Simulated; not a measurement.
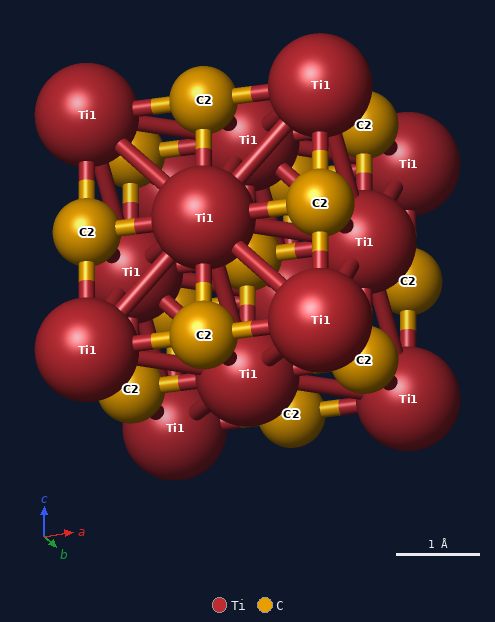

**Figure 1.** The structure as given in the input (ball-and-stick view of the cell 4 times as large as that of the calculation, set on its symmetry axes, seen at an oblique angle; atoms are numbered from 1 in the order of the input). Near neighbours in the crystal (not all of them lie inside the picture): Ti has 6 C at 1.52 Å and 12 Ti at 2.14 Å; C has 6 Ti at 1.52 Å.

**TiC: a failed or faulty run and its cure**

System: TiC (Fm-3m, 2 atoms in the cell).
Method of run A: DFT, PBE, plane waves, PAW, no spin polarisation.

The structure derives from an entry of the Crystallography Open Database. Some settings of this run were made unusual or wrong on purpose. Text and figures count atoms from 1; the logs count them from 0 in places.

### The input, run A
```yaml
crystal:
  lattice:
    - [0.0, 1.51652307, 1.51652307]
    - [1.51652307, 0.0, 1.51652307]
    - [1.51652307, 1.51652307, 0.0]
  atoms:
    - { symbol: Ti, position: [0.0, 0.0, 0.0] }
    - { symbol: C, position: [0.5, 0.5, 0.5] }
basis:
  ecutwfc: 420
kpoints:
  mp_grid: { grid: [24, 24, 24] }
hamiltonian:
  xc: pbe
scf:
  occupations: { method: gaussian, width: 0.15 }
  max_iter: 60
output:
  forces: true
  eigenvalues: true
  stress: true
```

Command:
```bash
dft run input.yaml --threads 1 --pin off --max-ram 2560MiB --backend cpu --events-out ev --progress --plain --runs-dir out
```

Hardware: 1 thread of Intel Xeon (Granite Rapids), 192 GiB of memory available, shared host.

### Output, shortened to warnings, some set-up lines, iterations and results (run A)
```
Basis set: ecut = 420 eV, 137 PW (Γ), exchange–correlation on 30×30×30 points (8 copies of the dense FFT grid, shifted against one another)
Symmetry: 48 space group operations
k-points: 413 of 13824
Initial density: superposition of atomic densities (neutral atoms: chi_scale 0, normalization atom), corrected by the library's trained network
[...]
SCF iter   1: F=—  HF=-2718.113491 eV  |F-HF|=—  |Δ(HF+E_count)|=         —  Δρ=2.06e-1  dr2=1.44e0  ethr=1.77e-3  ⟨swp⟩=4.4  Hψ=25038  notcnv=0
SCF iter   2: F=—  HF=-2717.655229 eV  |F-HF|=—  |Δ(HF+E_count)|=   4.58e-1  Δρ=8.00e-2  dr2=1.75e-1  ethr=1.77e-3  ⟨swp⟩=2.7  Hψ=13072  notcnv=0  defer=43
SCF iter   3: F=—  HF=-2717.651182 eV  |F-HF|=—  |Δ(HF+E_count)|=   4.05e-3  Δρ=2.91e-2  dr2=3.25e-2  ethr=1.09e-3  ⟨swp⟩=2.2  Hψ=8250  notcnv=0  defer=43
SCF iter   4: F=—  HF=-2717.646251 eV  |F-HF|=—  |Δ(HF+E_count)|=   4.93e-3  Δρ=5.58e-3  dr2=4.53e-4  ethr=2.03e-4  ⟨swp⟩=2.1  Hψ=8862  notcnv=0  defer=43
SCF iter   5: F=—  HF=-2717.646620 eV  |F-HF|=—  |Δ(HF+E_count)|=   3.69e-4  Δρ=3.77e-4  dr2=2.12e-6  ethr=2.83e-6  ⟨swp⟩=2.1  Hψ=8446  notcnv=0  defer=43
SCF iter   6: F=—  HF=-2717.646617 eV  |F-HF|=—  |Δ(HF+E_count)|=   2.17e-6  Δρ=9.15e-5  dr2=2.66e-7  ethr=6.25e-10  ⟨swp⟩=8.2  Hψ=28922  notcnv=0
SCF iter   7: F=-2717.646617 eV  HF=-2717.646617 eV  |F-HF|=2.38e-9  |Δ(HF+E_count)|=   1.47e-7  Δρ=8.26e-6  dr2=2.63e-9  ethr=6.25e-10  ⟨swp⟩=6.0  Hψ=23962  notcnv=0
SCF 1 converged in 7 iterations: F = -2717.646617 eV  dr2 = 2.63e-9
SCF converged after 7 iterations
Free energy (F): -2717.646617 eV
Harris-Foulkes:  -2717.646617 eV  (|F-HF|=2.38e-9)
Internal energy: -2717.643696 eV  (E = F + TS)
E sigma→0 (E₀):  -2717.645157 eV
Entropy (-TS):   -0.002921 eV (-1.461 meV/atom)
Fermi energy:    45.042998 eV
--- Per-component energies (eV) ---
  E_band       = 341.808284
  E_kinetic    = 477.507332
  E_local      = -85.161596  (includes V_loc(G=0)·N_el)
  E_nonlocal   = 64.260287
  E_hartree    = 157.410577
  E_xc         = -169.698382
  E_vxc        = -213.905484  (∫ρ·V_xc dr)
  E_paw        = -1172.267382  (= ΣΔE_a)
  E_vpaw       = -215.712322  (= ΣTr[D̂ρ^β])
  E_aug_tail   = 0.000191  (compensation charges beyond the density's cutoff)
  E_ewald      = -1989.694723
  E_smearing   = -0.002921  (= −TS)
  E_closure    = -0.000000  (closes the sum)
  Σ components = -2717.646617   (vs F -2717.646617, Δ=0.00e0)
--- Forces (eV/Å), atoms counted from 1 ---
  atom   1  Ti    -0.00000000     0.00000000     0.00000000
  atom   2  C      0.00000000    -0.00000000     0.00000000
  max |Σ_I F_I| component: 1.05e-30 eV/Å
--- Stress (GPa, compression-positive) ---
     1835.277845      -0.000000       0.000000
        0.000000    1835.277845      -0.000000
       -0.000000      -0.000000    1835.277845
  P = ⅓ Tr σ = 1835.2778 GPa (18352.778 kbar)
```

**Diagnose this run and give a change of the input that cures it.**

This input holds a deliberate fault: a lattice far too small (`crystal.lattice`). The atoms are squeezed together and the pressure is enormous. The program still converged, but the numbers can't be taken as results for the intended system.

A run of the same system that converges differs from this input as follows (lines with − go, lines with + come):
```diff
-    - [0.0, 1.51652307, 1.51652307]
-    - [1.51652307, 0.0, 1.51652307]
-    - [1.51652307, 1.51652307, 0.0]
+    - [0.0, 2.1664615241, 2.1664615241]
+    - [2.1664615241, 0.0, 2.1664615241]
+    - [2.1664615241, 2.1664615241, 0.0]
-  mp_grid: { grid: [24, 24, 24] }
+  mp_grid: { grid: [26, 26, 26] }
-  max_iter: 60
```

### Output, shortened to warnings, some set-up lines, iterations and results (run B)
```
Basis set: ecut = 420 eV, 411 PW (Γ), exchange–correlation on 48×48×48 points (8 copies of the dense FFT grid, shifted against one another)
Symmetry: 48 space group operations
k-points: 511 of 17576
Initial density: superposition of atomic densities (neutral atoms: chi_scale 0, normalization atom), corrected by the library's trained network
[...]
SCF iter   1: F=—  HF=-2752.274270 eV  |F-HF|=—  |Δ(HF+E_count)|=         —  Δρ=3.71e-3  dr2=1.93e-3  ethr=1.77e-3  ⟨swp⟩=4.3  Hψ=30371  notcnv=0
SCF iter   2: F=—  HF=-2752.273818 eV  |F-HF|=—  |Δ(HF+E_count)|=   4.51e-4  Δρ=2.32e-3  dr2=8.76e-4  ethr=1.20e-5  ⟨swp⟩=1.0  Hψ=10220  notcnv=0
SCF iter   3: F=—  HF=-2752.273717 eV  |F-HF|=—  |Δ(HF+E_count)|=   1.01e-4  Δρ=1.72e-4  dr2=2.29e-6  ethr=5.47e-6  ⟨swp⟩=2.1  Hψ=7017  notcnv=0
SCF iter   4: F=—  HF=-2752.273719 eV  |F-HF|=—  |Δ(HF+E_count)|=   2.43e-6  Δρ=2.82e-5  dr2=7.66e-8  ethr=1.43e-8  ⟨swp⟩=2.2  Hψ=9637  notcnv=0
SCF iter   5: F=-2752.273719 eV  HF=-2752.273719 eV  |F-HF|=1.19e-9  |Δ(HF+E_count)|=   9.73e-9  Δρ=5.25e-6  dr2=4.47e-9  ethr=4.79e-10  ⟨swp⟩=2.0  Hψ=10065  notcnv=0
SCF iter   6: F=-2752.273719 eV  HF=-2752.273719 eV  |F-HF|=1.17e-10  |Δ(HF+E_count)|=  9.09e-11  Δρ=9.49e-7  dr2=1.63e-10  ethr=2.79e-11  ⟨swp⟩=1.7  Hψ=18544  notcnv=0
SCF 1 converged in 6 iterations: F = -2752.273719 eV  dr2 = 1.63e-10
SCF converged after 6 iterations
Free energy (F): -2752.273719 eV
Harris-Foulkes:  -2752.273719 eV  (|F-HF|=1.17e-10)
Internal energy: -2752.270463 eV  (E = F + TS)
E sigma→0 (E₀):  -2752.272091 eV
Entropy (-TS):   -0.003256 eV (-1.628 meV/atom)
Fermi energy:    14.682934 eV
--- Per-component energies (eV) ---
  E_band       = -111.207685
  E_kinetic    = 362.271691
  E_local      = -776.009299  (includes V_loc(G=0)·N_el)
  E_nonlocal   = 31.954316
  E_hartree    = 314.932914
  E_xc         = -147.403831
  E_vxc        = -184.079084  (∫ρ·V_xc dr)
  E_paw        = -1145.230097  (= ΣΔE_a)
  E_vpaw       = -175.211247  (= ΣTr[D̂ρ^β])
  E_aug_tail   = 0.000151  (compensation charges beyond the density's cutoff)
  E_ewald      = -1392.786309
  E_smearing   = -0.003256  (= −TS)
  E_closure    = -0.000000  (closes the sum)
  Σ components = -2752.273719   (vs F -2752.273719, Δ=0.00e0)
--- Forces (eV/Å), atoms counted from 1 ---
  atom   1  Ti    -0.00000000     0.00000000    -0.00000000
  atom   2  C      0.00000000    -0.00000000     0.00000000
  max |Σ_I F_I| component: 2.56e-30 eV/Å
--- Stress (GPa, compression-positive) ---
        0.010515       0.000000      -0.000000
       -0.000000       0.010515       0.000000
       -0.000000       0.000000       0.010515
  P = ⅓ Tr σ = 0.0105 GPa (0.105 kbar)
```

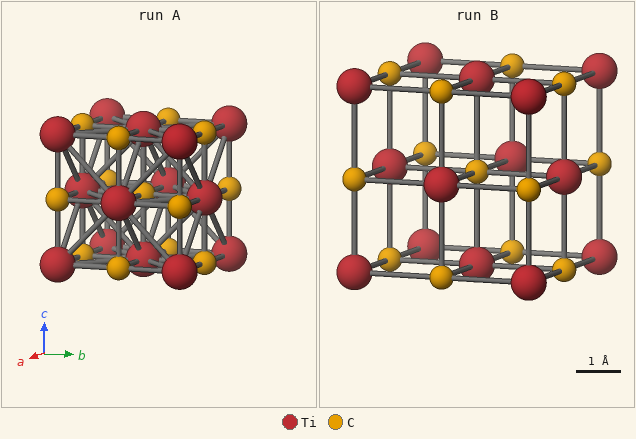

**Figure 2.** The two input geometries at one scale (ball-and-stick view of the cell 4 times as large as that of the calculation, set on its symmetry axes, seen slightly off an axis). The atoms keep their places relative to the cell (all moves are under 0.005 Å). The volume changes by +191.5 %, with a = b = c 3.033 → 4.333 Å (+42.9 %). Among the contacts that change: Ti–Ti 2.145 → 3.064 Å, C–Ti 1.517 → 2.166 Å.

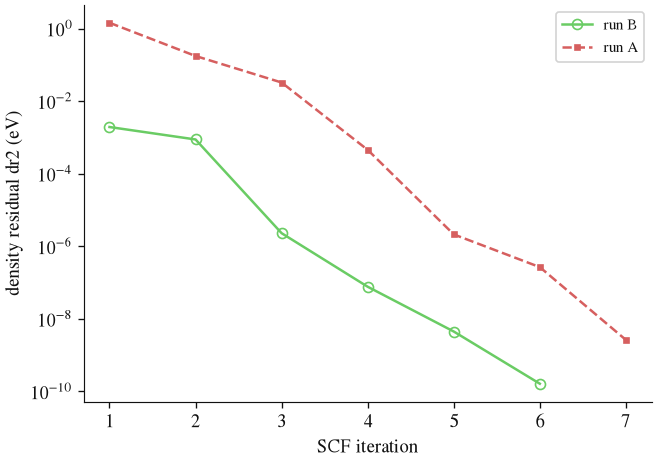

**Figure 3.** Convergence of the two runs: density residual dr2 against the SCF iteration. Run B takes 6 iterations in all, and run A takes 7.

### The two runs side by side

| quantity | run A | run B |
| --- | --- | --- |
| outcome | converged | converged |
| free energy per atom (eV) | −1358.8233 | −1376.1369 |
| energy per atom, smearing taken to zero (eV) | −1358.8226 | −1376.1360 |
| gap on the mesh (eV) | 0.00 | 0.00 |
| pressure (GPa) | 1835.28 | 0.01 |
| volume per atom (Å³) | 3.49 | 10.17 |
| largest force (eV/Å) | 0.000 | 0.000 |
| SCF iterations | 7 | 6 |
| irreducible k-points | 413 | 511 |
| plane waves at Γ | 137 | 411 |
| wall time (shared host) | 2 s | 3.5 s |

With the same functional and potentials, run B lies 17313.6 meV per atom lower (other lines of the input change too). The pressure goes from 1835.28 to 0.01 GPa. The volume per atom goes from 3.49 to 10.17 Å³. The SCF takes 6 iterations against 7. The irreducible k-points go from 413 to 511. The plane waves at Γ go from 137 to 411.
